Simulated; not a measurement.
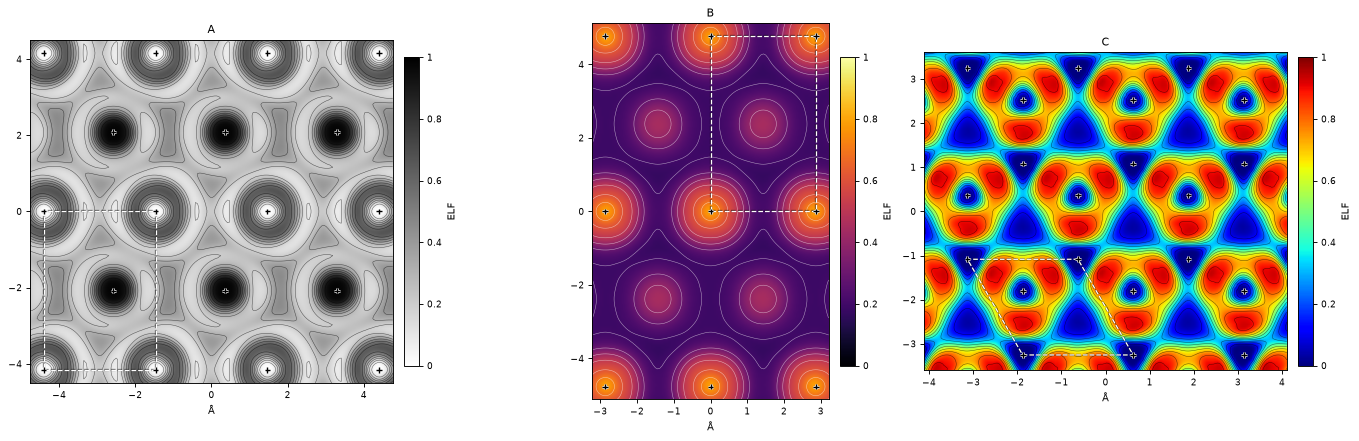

The electron localisation function of 3 systems, each on a plane through atoms (crosses mark nuclei in the plane).

Method: DFT PBEsol, scalar-relativistic, plane waves, PAW.

System 1: BN, the (001) plane of the conventional cell. Space group R3m; a cell that goes back to a database of computed crystals (as listed there, or changed since), not necessarily the ambient phase.

```
B N
1.0
     2.50419    0.00000    0.00000
    -1.25210    2.16870    0.00000
     0.00000    0.00000   10.44459
B N
3 3
Cartesian
  1.2521 0.7229 3.4776
  0.0000 1.4458 6.9591
  0.0000 0.0000 10.4406
  0.0000 0.0000 3.4761
  1.2521 0.7229 6.9576
  0.0000 1.4458 10.4392
```

System 2: TiCo, the (110) plane of the conventional cell. Space group P4mm; a cell that goes back to a database of computed crystals (as listed there, or changed since), not necessarily the ambient phase; not relaxed (largest force 1.5 eV/Å); computed pressure about 6 GPa in this cell; spin-polarised.

```cif
data_structure
_symmetry_space_group_name_H-M 'P 1'
_symmetry_Int_Tables_number 1
_cell_length_a 2.9385
_cell_length_b 2.9385
_cell_length_c 2.9385
_cell_angle_alpha 90.000
_cell_angle_beta 90.000
_cell_angle_gamma 90.000
_cell_volume 25.37
loop_
_atom_site_label
_atom_site_type_symbol
_atom_site_fract_x
_atom_site_fract_y
_atom_site_fract_z
_atom_site_occupancy
Ti1 Ti 0.00000 0.00000 0.93194 1
Co1 Co 0.50000 0.50000 0.55528 1
```

System 3: Au, the (100) plane of the conventional cell. Space group P6₃/mmc; changed on purpose from its base cell (strain -0.0050 x Voigt [0, 0, 1, 0, 0, 0], atoms carried along).

```
Au
1.0
     2.86519    0.00000    0.00000
    -1.43260    2.48133    0.00000
     0.00000    0.00000    4.76663
Au
2
Direct
  0.33333 0.66667 0.75000
  0.66667 0.33333 0.25000
```

Q: Match each panel to its system.

A: Panel A is system 2, TiCo: the plane holds Ti and Co. Ti–Co (2.35 Å): the ELF is about 0.25 at the midpoint: no shared electron pair shows on this line. Panel B is system 3, Au: the plane holds Au. Au–Au (2.87 Å): the ELF is about 0.20 at the midpoint; no shared electron pair shows on this line. Panel C is system 1, BN: the plane holds B and N. B–N (1.45 Å): the ELF peaks at about 0.95 between the atoms (a shared but strongly polarised pair).

Wall-clock times with 2 atoms in the input: PBEsol single point (2 runs), 8.6 to 36 s each on 1 to 2 threads of Intel Xeon 6975P-C (Granite Rapids); PBEsol cell relaxation, 37 s on one thread of Arm Neoverse V2. Launch command of the longest: `dft run input.yaml --threads 1 --pin off --max-ram 2560MiB --backend cpu --events-out ev --progress --plain --runs-dir out`. Each time covers all that its run computed. The hosts were shared, so the times are rough. The program was a development build.
